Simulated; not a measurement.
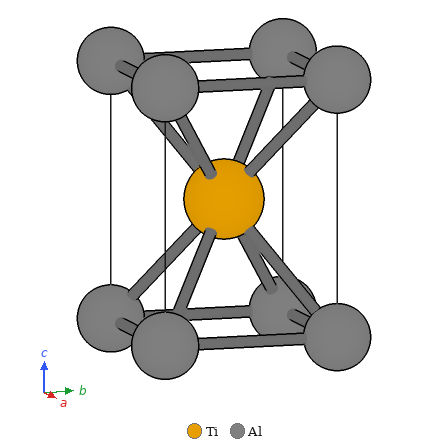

System: TiAl, space group P4/mmm (No. 123). The picture shows the cell.

The given structure:
```xyz
2
Lattice="2.8098 0.0000 0.0000 0.0000 2.8098 0.0000 0.0000 0.0000 4.0658" Properties=species:S:1:pos:R:3 pbc="T T T"
Ti    1.4049    1.4049    2.0329
Al    0.0000    0.0000    0.0000
```

Method: energy, stress and cell of a relaxed crystal along a series of strains, atoms and what the cell freedom names relaxed within the symmetry; plane waves with PAW datasets, Γ-centred k mesh; energies extrapolated to zero smearing. Level: r2SCAN, no spin polarisation.

wave cutoff 500 eV; k mesh 18×18×14; occupations Gaussian; smearing width 0.1 eV; strain kind stretch along c with a and b held; cell freedom cell held, only c stretched.

What does the calculation give for the energy change against strain? The strain takes the values −4.5, −3.0, −1.5, 0.0, 1.5, 3.0, 4.5 %.

The energy rises on both sides of the starting structure, which is therefore the lowest of these points. The energy change is 19.67 meV/atom at strain −4.5 % and 17.85 meV/atom at 4.5 %; the lowest computed point is at strain 0.0 % (0.00 meV/atom), in a single well. The solid is metallic at every point.

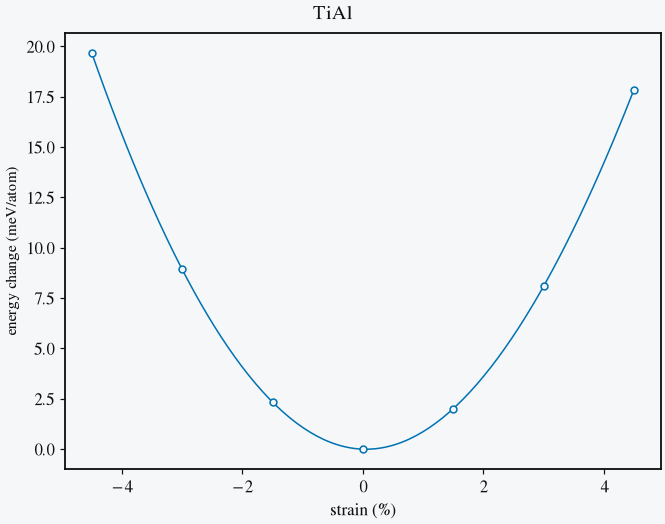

Timing: 7 timed runs behind this (r2SCAN single point; inputs of 2 atoms) needed 25 to 31 s of wall time each (median 25 s), on one thread of Arm Neoverse V1. Launch command: `dft run input.yaml --threads 1 --pin off --max-ram 2560MiB --backend cpu --events-out ev --progress --plain --runs-dir out`. The hosts were shared, so the times are rough. The program was a development build.
